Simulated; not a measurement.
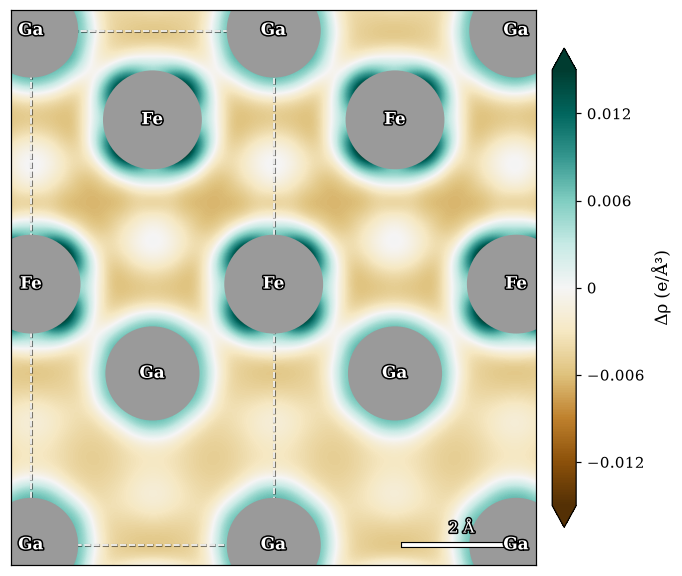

GaFe3: difference of two self-consistent densities at the same geometry, ρ(LDA) − ρ(PBE), on the (110) plane of the conventional cell. Grey discs cover the cores, where the PAW densities can't be compared. Cores are masked to 0.8 Å (Ga) and 0.9 Å (Fe).

Space group P6_3/mmc; spin-polarised. The cell comes from a database of computed structures, not from a measurement.

Both runs: unnamed code, scalar-relativistic, plane waves and PAW, same cutoff, k-points and PAW files (made with PBE).

```
Ga Fe
1.0
     5.16369    0.00000    0.00000
    -2.58185    4.47189    0.00000
     0.00000    0.00000    4.21834
Ga Fe
2 6
Direct
  0.33333 0.66667 0.75000
  0.66667 0.33333 0.25000
  0.84029 0.15971 0.75000
  0.84029 0.68057 0.75000
  0.31943 0.15971 0.75000
  0.15971 0.84029 0.25000
  0.15971 0.31943 0.25000
  0.68057 0.84029 0.25000
```

### How does the change of level move the electrons?

Against PBE, and outside the masked cores, the largest gain lies at the edge of the masked core of Fe, and the largest loss, 0.007 e/Å³, lies 1.8 Å from an iron nucleus.
Bader charges are Ga −0.04 and Fe +0.01 e with PBE and Ga 0.00 and Fe 0.00 e with LDA. Among metals such charges hang on how the charge between the atoms is shared out.
At this volume the pressure is 0 GPa with PBE and −16 GPa with LDA.
The integrated |spin density| goes from 14.4 to 13.9 μB in the cell of the calculation, and part of the map comes from this change.

Run times: 110 s (LDA) and 2 min (base cell), on 2 threads of Arm Neoverse V1, on a shared host.
